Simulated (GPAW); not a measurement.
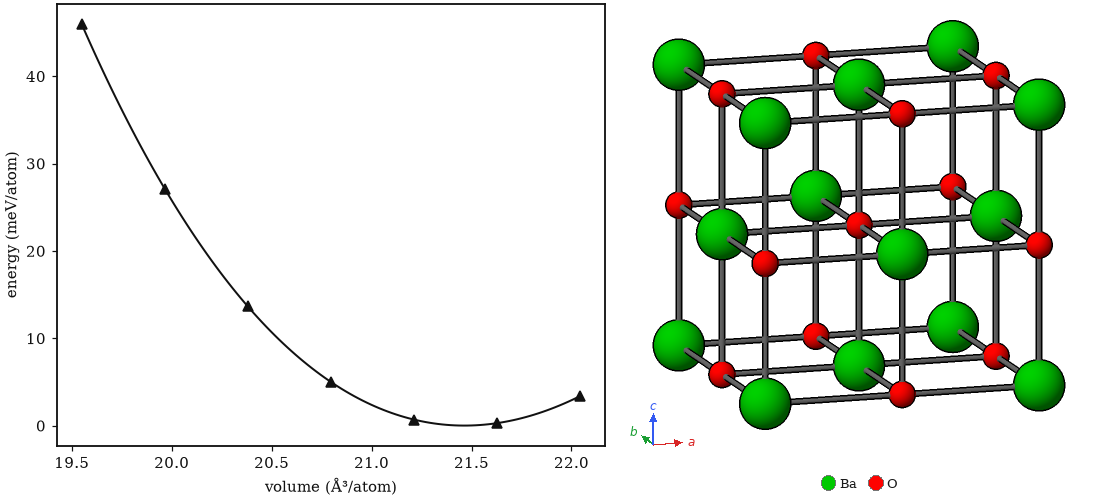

The plot gives the computed energy against volume for BaO, space group Fm-3m (No. 225). The conventional cell is drawn beside the plot.

Cell as given: a = 3.889 Å, b = 3.889 Å, c = 3.889 Å, α = 60.00°, β = 60.00°, γ = 60.00°; 2 atoms.

Computed with GPAW 26.7.0: PAW DFT in plane waves, on a grid or in atomic orbitals, no spin polarisation; energies at scaled volumes of the given cell, shape and fractions fixed, counted from the fit's minimum, third-order Birch-Murnaghan fit. Level: PBE with D3(BJ).

| setting | value |
| --- | --- |
| k mesh | 7×7×7 |
| occupations | Fermi–Dirac |
| smearing width | 0.05 eV |
| potentials | GPAW PAW data sets (gpaw data 1.2.1) |
| wave cutoff | 800 eV |
| program settings | basis pw |

Give the values behind the plot as a table.

```
volume (Å³/atom)  energy (meV/atom)
           19.55              45.99
           19.96              27.13
           20.38              13.64
           20.80               4.98
           21.21               0.69
           21.63               0.28
           22.04               3.39
```

The PBE+D3(BJ) equation of state behind this (2 atoms in its input) took 88 s of wall time on one thread of Arm Neoverse V2. The host was shared with other jobs.
